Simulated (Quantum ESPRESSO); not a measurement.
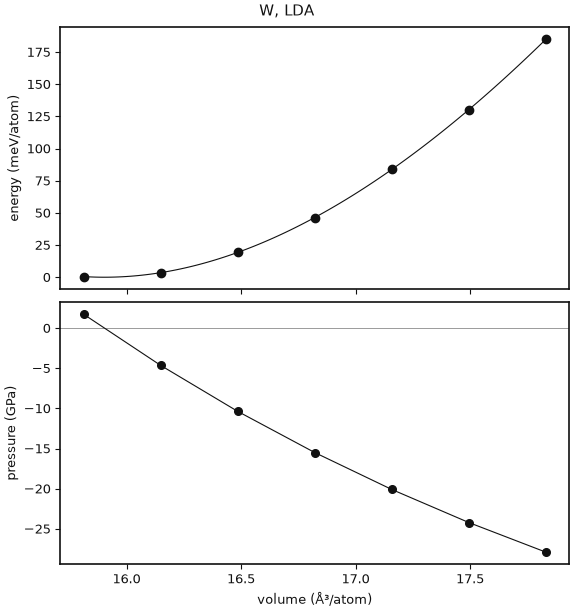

Energy and pressure against volume for W, space group Pbcm (No. 57).

A third-order Birch–Murnaghan fit gives V0 = 15.90 Å³/atom, B0 = 310 GPa and B′ = 4.2. The energy rises from 1 meV/atom at volume 15.81 Å³/atom to 185 meV/atom at 17.83 Å³/atom. The pressure falls from 1.73 GPa at volume 15.81 Å³/atom to −27.91 GPa at 17.83 Å³/atom, and changes sign near 15.90 Å³/atom.

Computed with Quantum ESPRESSO 7.5: plane-wave DFT, no spin polarisation; energies at scaled volumes of the given cell, shape and fractions fixed, counted from the fit's minimum, third-order Birch-Murnaghan fit. Level: LDA.

```
       setting         value
        k mesh         8×5×5
   occupations   Fermi–Dirac
smearing width       0.05 eV
    potentials  GBRV 1.5 LDA
   wave cutoff      761.9 eV
density cutoff       6095 eV
```

Cell as given: a = 2.810 Å, b = 4.864 Å, c = 4.924 Å, α = 90.00°, β = 90.00°, γ = 90.00°; 4 atoms.

Note: the atomic fractions, and in a volume scan the shape, are frozen while scaling, which makes layered, chain and framework solids too stiff.

Cost: the LDA equation of state behind this (4 atoms in its input) took 6.1 min on 2 MPI ranks of Arm Neoverse V1. The command was `OMP_NUM_THREADS=1 mpirun -n 2 pw.x -nk 2 -in pw.in > pw.out`. The host was shared with other jobs, which can slow a run.
